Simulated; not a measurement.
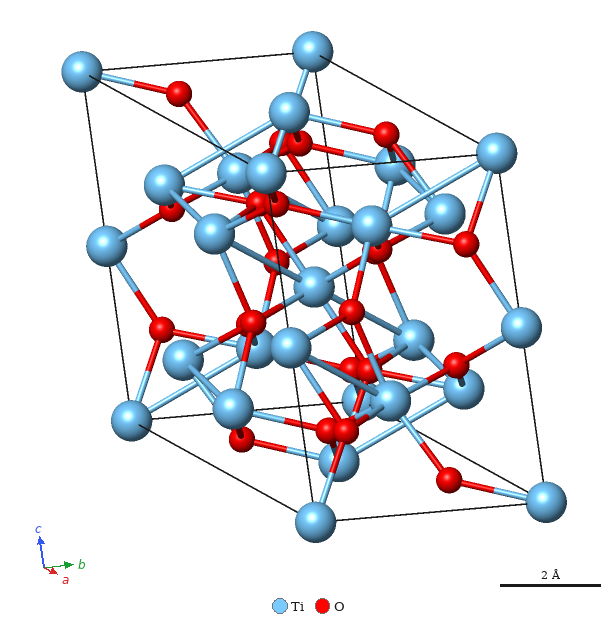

An orthographic ball-and-stick view of the structure, slightly off an axis. The frame is the conventional unit cell; atoms at its boundary are shown with their periodic copies.

Characterise what is shown.

The formula is Ti3O5. Symmetry: C2/c (No. 15), base-centred monoclinic lattice. Atoms per cell: 32 (12 Ti, 20 O). Neighbours within bonding distance: Ti 8 and O 3 to 4 (mean 3.6). Some metal-metal contacts may not be counted.

The starting point was a structure listed in the Materials Project. Earlier steps of the study, as a rule a relaxation of our own, may have changed the cell and positions, so they can lie some per cent off the listed ones. It went into a calculation with the program.

Run time: the PBEsol single point behind this (16 atoms in its input) took 44 s of wall time on 4 threads of AMD EPYC 9R45 (Zen 5), with a peak memory of 3.4 GiB. The host was shared, and the program was a development build.
